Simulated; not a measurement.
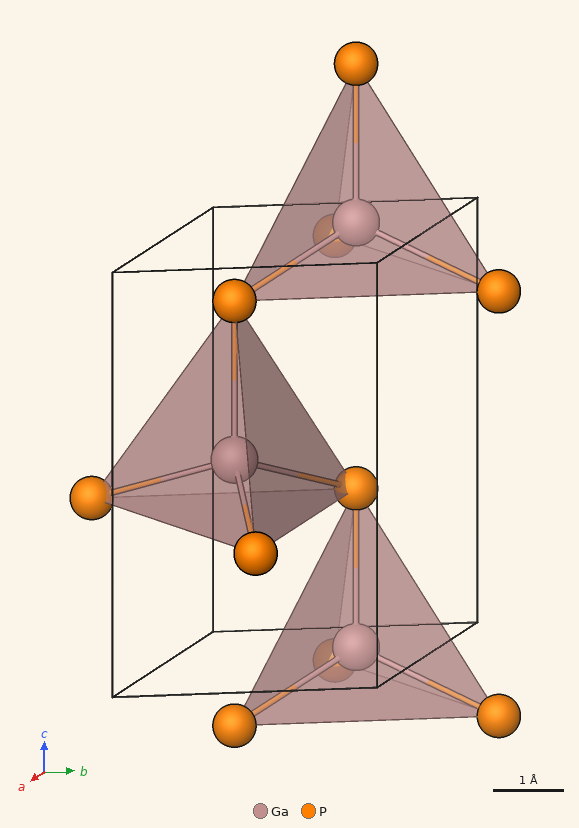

A polyhedral rendering, viewed slightly off an axis. The parallelepiped is the conventional unit cell. A few atoms beyond the faces are included.

The composition is GaP.

Question: Give the prototype.

Answer: Wurtzite.

Question: What is the coordination of Ga?

Answer: Each Ga has four P in a tetrahedral arrangement at about 2.4 Å.

Question: Describe the bonded network.

Answer: The bonds build a three-dimensional framework.

Question: Identify the polyhedra and their connectivity.

Answer: The polyhedra are GaP4 tetrahedra; they share corners.

It goes back to a structure listed in the Materials Project. Earlier steps of the study may have refined or changed the cell and positions. It was the input of a calculation with the program.

The run behind this (4 atoms in its input, 3 SCF iterations) needed 19 s on one thread of Intel Xeon 6975P-C (Granite Rapids), with a peak memory of 0.58 GiB. The host was shared, and the program was a development build.
